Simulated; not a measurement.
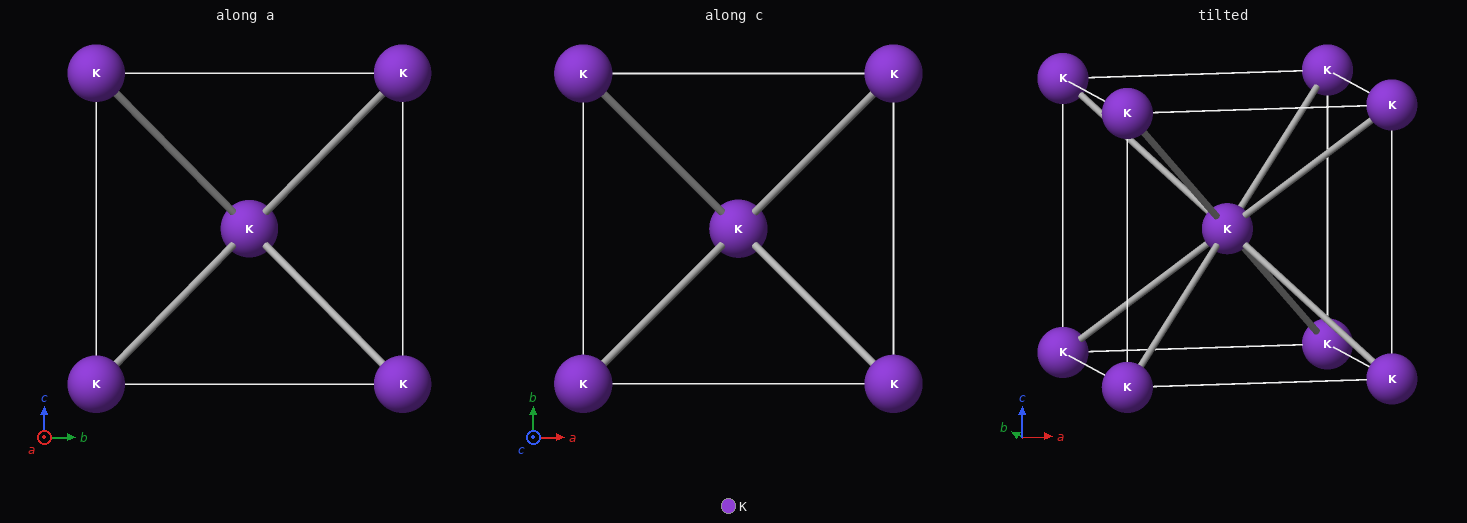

Shown here is a ball-and-stick view of the crystal, taken along the a axis, along the c axis and slightly off an axis. One drawn cell (a repeat of the simulation cell) is framed, with atoms on its boundary repeated.

The box has a = 5.157 Å, b = 5.157 Å, c = 5.236 Å, α = 90.00°, β = 90.00°, γ = 90.00°.

Q: Count the atoms in the cell.

A: 2 (potassium), counting shared atoms by their share.

Q: What lies around K?

A: Each K has eight K in a cubic arrangement at about 4.5 Å.

Q: What is the topology of the bonding, in broad terms?

A: The bonds build a three-dimensional framework.

Q: Identify the parent structure behind the distortion.

A: Strictly the space group is I4/mmm (No. 139, within 0.01 Å). It is a distorted form of a body-centred cubic structure, space group Im-3m (No. 229) within 0.25 Å: body-centred cubic (W type).

It goes back to a measured structure from the Crystallography Open Database. The cell was then strained or its atoms displaced on purpose. An electronic-structure calculation with the program was run on it.

Cost: the PBE single point behind this took 4.8 s of wall time on one thread of virtual AMD Turin (Zen 5), with a peak memory of 0.48 GiB. Launch command: `dft run input.yaml --threads 1 --pin off --max-ram 2560MiB --backend cpu --events-out ev --progress --plain --runs-dir out`. The host was shared with other jobs. The program was a development build.
